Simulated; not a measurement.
## Geometry relaxation, with input and output: SnO2 (part 1 of 3)

- system: SnO2 (slab, 18 atoms in the cell)
- method: DFT PBEsol, scalar-relativistic, plane waves, PAW, no spin polarisation

The structure derives from an entry of the Crystallography Open Database. The input holds or restrains some coordinates. It belongs to a series of runs on one base structure; here: lower part held, upper part relaxed from the bulk's places.

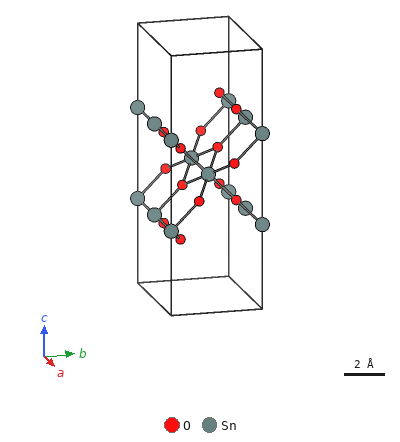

The starting structure (ball-and-stick view of the cell of the calculation, with the vacuum cut short, seen slightly off an axis). An atom can appear more than once, as a periodic image.

### Input
```yaml
crystal:
  lattice:
    - [6.4241368321, 0.0, 0.0]
    - [0.0, 4.7689689447, 0.0]
    - [0.0, 0.0, 21.616691613]
  atoms:
    - { symbol: O, position: [0.25, 0.1937234956, 0.34695411] }
    - { symbol: O, position: [0.75, 0.1937234956, 0.34695411] }
    - { symbol: Sn, position: [0.0, 0.0, 0.3896924416] }
    - { symbol: Sn, position: [0.5, 0.0, 0.3896924416] }
    - { symbol: O, position: [0.25, 0.8062765044, 0.4324307732] }
    - { symbol: O, position: [0.75, 0.8062765044, 0.4324307732] }
    - { symbol: O, position: [0.0, 0.3062765044, 0.4572616684] }
    - { symbol: O, position: [0.5, 0.3062765044, 0.4572616684] }
    - { symbol: Sn, position: [0.25, 0.5, 0.5] }
    - { symbol: Sn, position: [0.75, 0.5, 0.5] }
    - { symbol: O, position: [0.0, 0.6937234956, 0.5427383316] }
    - { symbol: O, position: [0.5, 0.6937234956, 0.5427383316] }
    - { symbol: O, position: [0.25, 0.1937234956, 0.5675692268] }
    - { symbol: O, position: [0.75, 0.1937234956, 0.5675692268] }
    - { symbol: Sn, position: [0.0, 0.0, 0.6103075584] }
    - { symbol: Sn, position: [0.5, 0.0, 0.6103075584] }
    - { symbol: O, position: [0.25, 0.8062765044, 0.65304589] }
    - { symbol: O, position: [0.75, 0.8062765044, 0.65304589] }
basis:
  ecutwfc: 420
kpoints:
  mp_grid: { grid: [4, 6, 1] }
hamiltonian:
  xc: pbesol
scf:
  occupations: { method: gaussian, width: 0.05 }
output:
  forces: true
  eigenvalues: true
  write_density: true
  write_potential: true
  elf: true
  volumetric_format: npy
relax:
  adjacent_minimum: "off"
  f_tol: 0.02
  max_steps: 90
  constraints: [{ sites: [0, 1, 2, 3, 4, 5, 6, 7] }]
efield:
  axis: 3
  dipole_correction: true
  ramp_width: 0.04
```

Launched with:
```bash
dft run input.yaml --threads 4 --pin off --max-ram 10240MiB --backend cpu --events-out ev --progress --plain --runs-dir out
```

### The program's output
```
Engine: dft, x86_64-unknown-linux-gnu
Pseudopotentials: kind: paw
Pseudopotential: O, paw, valence charge 6, recommended cutoff 420 eV (normal), O.paw
Pseudopotential: Sn, paw, valence charge 14, recommended cutoff 420 eV (normal), Sn.paw
Functional definition: PBEsol
  exchange = pbesol_x
  correlation = pbesol_c
Crystal: 18 atoms, lattice volume = 662.260 Å³
Basis set: ecut = 420 eV, 12895 PW (Γ), exchange–correlation on 90×64×300 points (8 copies of the dense FFT grid, shifted against one another)
Bands: 96, of which v1, the nominal top of the filled ones, is band 78 counted from 1 (77 counted from 0)
Symmetry: 4 space group operations
k-points: 12 of 24 (time reversal used)
Non-local potential: O, projectors of the file, l = 0: 2, l = 1: 2, l = 2: 1
Non-local potential: Sn, projectors of the file, l = 0: 2, l = 1: 2, l = 2: 2, l = 3: 2
PAW form: soft (Blöchl's): semilocal exchange-correlation on the pseudo side does not see the compensation charge
PAW frozen core: O, regenerated for the run's functional, and the local potential with it (the file was generated under x = pbe(κ = 0.804, μ = 0.2195149727645171), c = pbe(β = 0.06672455060314922))
PAW frozen core: Sn, regenerated for the run's functional, and the local potential with it (the file was generated under x = pbe(κ = 0.804, μ = 0.2195149727645171), c = pbe(β = 0.06672455060314922))
PAW one-centre angular grid: O, 110 points (default); XC on 64 Gauss nodes
PAW one-centre angular grid: Sn, 590 points (default); XC on 64 Gauss nodes
Initial density: superposition of atomic densities (neutral atoms: chi_scale 0, normalization atom), corrected by the library's trained network
Initial wavefunctions: pseudopotential atomic-orbital guess
Functional: x = pbesol(κ = 0.804, μ = 0.12345679012345678), c = pbesol(β = 0.046)
SCF iter   1: F=—  HF=-42423.314456 eV  |F-HF|=—  |Δ(HF+E_count)|=         —  Δρ=8.81e-3  dr2=4.26e-1  ethr=1.77e-3  p=0.000 e·Å  D=1.07e-13 V/Å  ΔV_dip=-0.00 eV  dr2_dipole=3.52e-9  V_vac-E_F(+/−)=6.78/6.78 eV  ⟨swp⟩=7.8  Hψ=5379  notcnv=0  defer=46
efield: sawtooth ramp at fractional position 0.9800 (placed from the atoms, in the widest stretch of the axis that holds none; the zero of the levels goes with the place), width 0.0400; the density the first Hamiltonian is built on has a dipole p = 0.000 e·Å; the dipole correction subtracts the counter field D = 1.07e-13 V/Å, which shifts the + side's vacuum level by -0.00 eV against the − side's; the planar-averaged density in the ramp window peaks in size at 7.2e-6 e/Å³
preconditioner: auto → Resta (q_TF=auto, 2.144 Å⁻¹)  ε∞=2.0  [insulator: Δε(μ)=1.181 eV  Ē_g=17.889 eV  σ=0.050 eV  W_gap=1.00  n_scr=112 (ndim 8)  ℏωp=18.0 eV  f_vac=0.614  D(μ)=0.00/eV (n_scr^D=0)  ε∞_Penn≈2.0  vacuum switching on, ρ_ref=2.3e-2 e/Å³]
SCF iter   2: F=—  HF=-42423.222978 eV  |F-HF|=—  |Δ(HF+E_count)|=   9.15e-2  Δρ=3.65e-3  dr2=7.04e-2  ethr=2.73e-4  p=-0.000 e·Å  D=-1.16e-5 V/Å  ΔV_dip=0.00 eV  dr2_dipole=3.30e-9  V_vac-E_F(+/−)=6.97/6.97 eV  ⟨swp⟩=2.9  Hψ=1946  notcnv=0  defer=149
SCF iter   3: F=—  HF=-42423.206922 eV  |F-HF|=—  |Δ(HF+E_count)|=   1.61e-2  Δρ=1.08e-3  dr2=7.51e-3  ethr=4.51e-5  p=-0.000 e·Å  D=-3.94e-6 V/Å  ΔV_dip=0.00 eV  dr2_dipole=5.38e-10  V_vac-E_F(+/−)=6.90/6.90 eV  ⟨swp⟩=2.0  Hψ=1558  notcnv=0  defer=149
SCF iter   4: F=—  HF=-42423.206157 eV  |F-HF|=—  |Δ(HF+E_count)|=   7.64e-4  Δρ=5.30e-4  dr2=1.71e-3  ethr=4.82e-6  p=0.000 e·Å  D=3.02e-7 V/Å  ΔV_dip=-0.00 eV  dr2_dipole=1.80e-11  V_vac-E_F(+/−)=6.90/6.90 eV  ⟨swp⟩=2.2  Hψ=1614  notcnv=0  defer=149
SCF iter   5: F=—  HF=-42423.206199 eV  |F-HF|=—  |Δ(HF+E_count)|=   4.21e-5  Δρ=1.79e-4  dr2=1.53e-4  ethr=1.09e-6  p=0.000 e·Å  D=4.29e-7 V/Å  ΔV_dip=-0.00 eV  dr2_dipole=5.88e-12  V_vac-E_F(+/−)=6.90/6.90 eV  ⟨swp⟩=2.8  Hψ=1781  notcnv=0  defer=149
SCF iter   6: F=—  HF=-42423.206309 eV  |F-HF|=—  |Δ(HF+E_count)|=   1.09e-4  Δρ=1.14e-4  dr2=7.45e-5  ethr=9.81e-8  p=-0.000 e·Å  D=-2.27e-7 V/Å  ΔV_dip=0.00 eV  dr2_dipole=1.31e-13  V_vac-E_F(+/−)=6.90/6.90 eV  ⟨swp⟩=2.0  Hψ=1543  notcnv=0  defer=149
SCF iter   7: F=-42423.206304 eV  HF=-42423.206305 eV  |F-HF|=1.13e-6  |Δ(HF+E_count)|=   3.52e-6  Δρ=1.82e-5  dr2=2.11e-6  ethr=6.41e-9  p=-0.000 e·Å  D=-2.45e-7 V/Å  ΔV_dip=0.00 eV  dr2_dipole=2.03e-12  V_vac-E_F(+/−)=6.90/6.90 eV  ⟨swp⟩=24.9  Hψ=13231  notcnv=0
SCF 1 converged in 7 iterations: F = -42423.206304 eV  dr2 = 2.11e-6
  greatest PAW one-centre occupation: 0.997 electrons in one spin orbital (limit 2), on the Sn atom at site 9 (counted from 0), in its partial waves of l = 2
relax step   1: F+E_penalty+E_count = -42423.20630417 eV  Δ(F+E_penalty+E_count) = +0.000e0 eV  max|allowed force component| = 2.276e0 eV/Å  Δτ_max = 0.0000 Å  (7 SCF iters, dr2 threshold 1.00e-5 eV, accepted)
Initial density: handed on by an earlier stage of this run
Initial wavefunctions: those handed on with the density
iter 1 solved again at ethr=2.85e-4 eV; its pass at ethr=3.10e-3 eV (dr2=4.44e-1 eV) is discarded
SCF iter   1: F=—  HF=-42423.818203 eV  |F-HF|=—  |Δ(HF+E_count)|=         —  Δρ=9.87e-3  dr2=4.46e-1  ethr=2.85e-4  p=-0.000 e·Å  D=-1.22e-7 V/Å  ΔV_dip=0.00 eV  dr2_dipole=1.34e-2  V_vac-E_F(+/−)=6.91/6.91 eV  ⟨swp⟩=1.5  Hψ=4019  notcnv=0  defer=144
efield: sawtooth ramp at fractional position 0.9800 (handed on by an earlier solve), width 0.0400; the density the first Hamiltonian is built on has a dipole p = -0.000 e·Å; the dipole correction subtracts the counter field D = -1.22e-7 V/Å, which shifts the + side's vacuum level by +0.00 eV against the − side's; the planar-averaged density in the ramp window peaks in size at 4.2e-6 e/Å³
preconditioner: auto → Resta (q_TF=auto, 2.144 Å⁻¹)  ε∞=2.0  [insulator: Δε(μ)=1.359 eV  Ē_g=17.967 eV  σ=0.050 eV  W_gap=1.00  n_scr=112 (ndim 8)  ℏωp=18.0 eV  f_vac=0.614  D(μ)=0.00/eV (n_scr^D=0)  ε∞_Penn≈2.0  vacuum switching on, ρ_ref=2.3e-2 e/Å³]
SCF iter   2: F=—  HF=-42423.700882 eV  |F-HF|=—  |Δ(HF+E_count)|=   1.17e-1  Δρ=5.11e-3  dr2=1.03e-1  ethr=2.85e-4  p=-0.089 e·Å  D=-2.44e-2 V/Å  ΔV_dip=0.53 eV  dr2_dipole=2.15e-3  V_vac-E_F(+/−)=7.31/6.78 eV  ⟨swp⟩=2.4  Hψ=1472  notcnv=0  defer=144
SCF iter   3: F=—  HF=-42423.688482 eV  |F-HF|=—  |Δ(HF+E_count)|=   1.24e-2  Δρ=3.37e-3  dr2=7.14e-2  ethr=6.57e-5  p=-0.049 e·Å  D=-1.34e-2 V/Å  ΔV_dip=0.29 eV  dr2_dipole=4.40e-3  V_vac-E_F(+/−)=7.18/6.89 eV  ⟨swp⟩=2.4  Hψ=1894  notcnv=0  defer=149
SCF iter   4: F=—  HF=-42423.676082 eV  |F-HF|=—  |Δ(HF+E_count)|=   1.24e-2  Δρ=8.49e-4  dr2=4.09e-3  ethr=4.57e-5  p=-0.078 e·Å  D=-2.13e-2 V/Å  ΔV_dip=0.46 eV  dr2_dipole=1.29e-4  V_vac-E_F(+/−)=7.31/6.85 eV  ⟨swp⟩=2.0  Hψ=1532  notcnv=0  defer=149
SCF iter   5: F=—  HF=-42423.675632 eV  |F-HF|=—  |Δ(HF+E_count)|=   4.50e-4  Δρ=3.38e-4  dr2=5.71e-4  ethr=2.62e-6  p=-0.073 e·Å  D=-2.01e-2 V/Å  ΔV_dip=0.43 eV  dr2_dipole=5.20e-6  V_vac-E_F(+/−)=7.29/6.85 eV  ⟨swp⟩=2.0  Hψ=1731  notcnv=0  defer=149
SCF iter   6: F=—  HF=-42423.675618 eV  |F-HF|=—  |Δ(HF+E_count)|=   1.37e-5  Δρ=1.01e-4  dr2=5.08e-5  ethr=6.41e-8  p=-0.074 e·Å  D=-2.03e-2 V/Å  ΔV_dip=0.44 eV  dr2_dipole=1.73e-6  V_vac-E_F(+/−)=7.29/6.85 eV  ⟨swp⟩=27.5  Hψ=14516  notcnv=0
SCF iter   7: F=-42423.675613 eV  HF=-42423.675639 eV  |F-HF|=2.51e-5  |Δ(HF+E_count)|=   2.05e-5  Δρ=6.91e-5  dr2=3.33e-5  ethr=3.26e-8  p=-0.073 e·Å  D=-1.99e-2 V/Å  ΔV_dip=0.43 eV  dr2_dipole=1.22e-6  V_vac-E_F(+/−)=7.28/6.85 eV  ⟨swp⟩=18.0  Hψ=12896  notcnv=0
SCF 2 converged in 7 iterations: F = -42423.675613 eV  dr2 = 3.33e-5
relax step   2: F+E_penalty+E_count = -42423.67561345 eV  Δ(F+E_penalty+E_count) = -4.693e-1 eV  max|allowed force component| = 7.672e-1 eV/Å  Δτ_max = 0.1997 Å  (7 SCF iters, dr2 threshold 1.00e-4 eV, accepted)
SCF iter   1: F=—  HF=-42423.793437 eV  |F-HF|=—  |Δ(HF+E_count)|=         —  Δρ=5.68e-3  dr2=1.01e-1  ethr=8.45e-4  p=-0.073 e·Å  D=-1.99e-2 V/Å  ΔV_dip=0.43 eV  dr2_dipole=1.23e-5  V_vac-E_F(+/−)=7.30/6.87 eV  ⟨swp⟩=4.1  Hψ=2287  notcnv=0  defer=145
efield: sawtooth ramp at fractional position 0.9800 (handed on by an earlier solve), width 0.0400; the density the first Hamiltonian is built on has a dipole p = -0.073 e·Å; the dipole correction subtracts the counter field D = -1.99e-2 V/Å, which shifts the + side's vacuum level by +0.43 eV against the − side's; the planar-averaged density in the ramp window peaks in size at 3.4e-6 e/Å³
preconditioner: auto → Resta (q_TF=auto, 2.144 Å⁻¹)  ε∞=2.0  [insulator: Δε(μ)=1.384 eV  Ē_g=17.993 eV  σ=0.050 eV  W_gap=1.00  n_scr=112 (ndim 8)  ℏωp=18.0 eV  f_vac=0.613  D(μ)=0.00/eV (n_scr^D=0)  ε∞_Penn≈2.0  vacuum switching on, ρ_ref=2.3e-2 e/Å³]
SCF iter   2: F=—  HF=-42423.766867 eV  |F-HF|=—  |Δ(HF+E_count)|=   2.66e-2  Δρ=2.76e-3  dr2=2.33e-2  ethr=6.47e-5  p=-0.069 e·Å  D=-1.88e-2 V/Å  ΔV_dip=0.41 eV  dr2_dipole=4.16e-4  V_vac-E_F(+/−)=7.27/6.86 eV  ⟨swp⟩=2.2  Hψ=1731  notcnv=0  defer=147
SCF iter   3: F=—  HF=-42423.765634 eV  |F-HF|=—  |Δ(HF+E_count)|=   1.23e-3  Δρ=1.83e-3  dr2=2.46e-2  ethr=1.49e-5  p=-0.037 e·Å  D=-1.01e-2 V/Å  ΔV_dip=0.22 eV  dr2_dipole=1.78e-3  V_vac-E_F(+/−)=7.12/6.90 eV  ⟨swp⟩=2.1  Hψ=1583  notcnv=0  defer=147
SCF iter   4: F=—  HF=-42423.761137 eV  |F-HF|=—  |Δ(HF+E_count)|=   4.50e-3  Δρ=3.88e-4  dr2=9.31e-4  ethr=1.49e-5  p=-0.055 e·Å  D=-1.51e-2 V/Å  ΔV_dip=0.33 eV  dr2_dipole=6.47e-5  V_vac-E_F(+/−)=7.20/6.87 eV  ⟨swp⟩=2.0  Hψ=1700  notcnv=0  defer=148
SCF iter   5: F=—  HF=-42423.761061 eV  |F-HF|=—  |Δ(HF+E_count)|=   7.61e-5  Δρ=2.18e-4  dr2=3.02e-4  ethr=5.97e-7  p=-0.051 e·Å  D=-1.41e-2 V/Å  ΔV_dip=0.30 eV  dr2_dipole=4.59e-6  V_vac-E_F(+/−)=7.18/6.88 eV  ⟨swp⟩=2.0  Hψ=1675  notcnv=0  defer=148
SCF iter   6: F=-42423.761013 eV  HF=-42423.761017 eV  |F-HF|=4.02e-6  |Δ(HF+E_count)|=   4.37e-5  Δρ=4.76e-5  dr2=1.33e-5  ethr=2.36e-8  p=-0.052 e·Å  D=-1.42e-2 V/Å  ΔV_dip=0.31 eV  dr2_dipole=3.03e-9  V_vac-E_F(+/−)=7.18/6.88 eV  ⟨swp⟩=25.6  Hψ=13485  notcnv=0
SCF 3 converged in 6 iterations: F = -42423.761013 eV  dr2 = 1.33e-5
  greatest PAW one-centre occupation: 0.996 electrons in one spin orbital (limit 2), on the Sn atom at site 9 (counted from 0), in its partial waves of l = 2
relax step   3: F+E_penalty+E_count = -42423.76101290 eV  Δ(F+E_penalty+E_count) = -8.540e-2 eV  max|allowed force component| = 2.485e-1 eV/Å  Δτ_max = 0.0982 Å  (6 SCF iters, dr2 threshold 3.68e-5 eV, accepted)
SCF iter   1: F=—  HF=-42423.769381 eV  |F-HF|=—  |Δ(HF+E_count)|=         —  Δρ=2.01e-3  dr2=1.60e-2  ethr=8.35e-5  p=-0.052 e·Å  D=-1.42e-2 V/Å  ΔV_dip=0.31 eV  dr2_dipole=6.43e-4  V_vac-E_F(+/−)=7.18/6.88 eV  ⟨swp⟩=3.0  Hψ=2489  notcnv=0  defer=148
efield: sawtooth ramp at fractional position 0.9800 (handed on by an earlier solve), width 0.0400; the density the first Hamiltonian is built on has a dipole p = -0.052 e·Å; the dipole correction subtracts the counter field D = -1.42e-2 V/Å, which shifts the + side's vacuum level by +0.31 eV against the − side's; the planar-averaged density in the ramp window peaks in size at 3.6e-6 e/Å³
preconditioner: auto → Resta (q_TF=auto, 2.144 Å⁻¹)  ε∞=2.0  [insulator: Δε(μ)=1.395 eV  Ē_g=18.004 eV  σ=0.050 eV  W_gap=1.00  n_scr=112 (ndim 8)  ℏωp=18.0 eV  f_vac=0.614  D(μ)=0.00/eV (n_scr^D=0)  ε∞_Penn≈2.0  vacuum switching on, ρ_ref=2.4e-2 e/Å³]
SCF iter   2: F=—  HF=-42423.764697 eV  |F-HF|=—  |Δ(HF+E_count)|=   4.68e-3  Δρ=9.28e-4  dr2=3.18e-3  ethr=1.02e-5  p=-0.034 e·Å  D=-9.25e-3 V/Å  ΔV_dip=0.20 eV  dr2_dipole=1.38e-4  V_vac-E_F(+/−)=7.10/6.90 eV  ⟨swp⟩=2.0  Hψ=2008  notcnv=0  defer=148
SCF iter   3: F=—  HF=-42423.764271 eV  |F-HF|=—  |Δ(HF+E_count)|=   4.27e-4  Δρ=6.42e-4  dr2=2.54e-3  ethr=2.04e-6  p=-0.046 e·Å  D=-1.25e-2 V/Å  ΔV_dip=0.27 eV  dr2_dipole=1.92e-4  V_vac-E_F(+/−)=7.16/6.89 eV  ⟨swp⟩=2.0  Hψ=1492  notcnv=0  defer=148
SCF iter   4: F=—  HF=-42423.763865 eV  |F-HF|=—  |Δ(HF+E_count)|=   4.06e-4  Δρ=2.00e-4  dr2=2.12e-4  ethr=1.63e-6  p=-0.040 e·Å  D=-1.10e-2 V/Å  ΔV_dip=0.24 eV  dr2_dipole=1.02e-5  V_vac-E_F(+/−)=7.13/6.89 eV  ⟨swp⟩=2.0  Hψ=1493  notcnv=0  defer=148
SCF iter   5: F=—  HF=-42423.763837 eV  |F-HF|=—  |Δ(HF+E_count)|=   2.78e-5  Δρ=5.04e-5  dr2=1.30e-5  ethr=1.36e-7  p=-0.041 e·Å  D=-1.13e-2 V/Å  ΔV_dip=0.24 eV  dr2_dipole=3.78e-9  V_vac-E_F(+/−)=7.14/6.89 eV  ⟨swp⟩=2.0  Hψ=1459  notcnv=0  defer=148
SCF iter   6: F=—  HF=-42423.763838 eV  |F-HF|=—  |Δ(HF+E_count)|=   1.03e-6  Δρ=3.21e-5  dr2=7.22e-6  ethr=4.15e-9  p=-0.041 e·Å  D=-1.13e-2 V/Å  ΔV_dip=0.24 eV  dr2_dipole=1.99e-7  V_vac-E_F(+/−)=7.14/6.89 eV  ⟨swp⟩=25.0  Hψ=13746  notcnv=0
SCF iter   7: F=-42423.763837 eV  HF=-42423.763837 eV  |F-HF|=1.27e-7  |Δ(HF+E_count)|=   7.43e-7  Δρ=8.68e-6  dr2=2.60e-7  ethr=4.15e-9  p=-0.041 e·Å  D=-1.13e-2 V/Å  ΔV_dip=0.24 eV  dr2_dipole=2.47e-11  V_vac-E_F(+/−)=7.14/6.89 eV  ⟨swp⟩=13.8  Hψ=10111  notcnv=0
SCF 4 converged in 7 iterations: F = -42423.763837 eV  dr2 = 2.60e-7
relax step   4: F+E_penalty+E_count = -42423.76383744 eV  Δ(F+E_penalty+E_count) = -2.825e-3 eV  max|allowed force component| = 2.356e-1 eV/Å  Δτ_max = 0.0304 Å  (7 SCF iters, dr2 threshold 6.48e-6 eV, accepted)
```

The PBEsol relaxation behind this (18 atoms in its input) took 2.4 min on 4 threads of AMD EPYC 7R43 (Zen 3), with a peak memory of 1.8 GiB. The host was shared with other jobs. The program was a development build.
